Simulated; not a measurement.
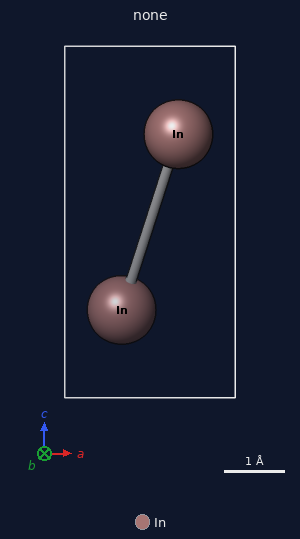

Solid In (set up in P6_3/mmc), relaxed (cell and atoms) with several dispersion corrections. The picture shows the result with none. A ball-and-stick model of the cell of the calculation, seen along the b axis.

Computed with an electronic-structure code: PBE, built-in PAW. Settings: plane-wave cutoff 420 eV; k-point mesh 9 × 9 × 5; occupations fermi-dirac; smearing width 0.05 eV; no spin polarisation; cell and atoms relaxed; force threshold 0.01 eV/Å.

```csv
dispersion correction,volume (Å³/atom),a (Å),c (Å)
D3(BJ)-ATM,?,?,?
none,27.748,3.297,5.894
D4,26.110,3.330,5.438
D3(BJ),26.099,3.329,5.437
```

Estimate the missing row from the others, and compare with the calculation.

With D3(BJ)-ATM the volume falls between D4 (26.110) and none (27.748). The calculation gives 26.229 Å³/atom (a = 3.334 Å, c = 5.449 Å). In order of volume: D3(BJ) ≈ D4 < D3(BJ)-ATM < none; the spread is 6.3 %.

Cost: 4 timed runs behind this (inputs of 2 atoms) needed 4.1 to 8.5 s of wall time each, on 2 threads of Arm Neoverse V2. The hosts were shared with other jobs. The program was a development build.
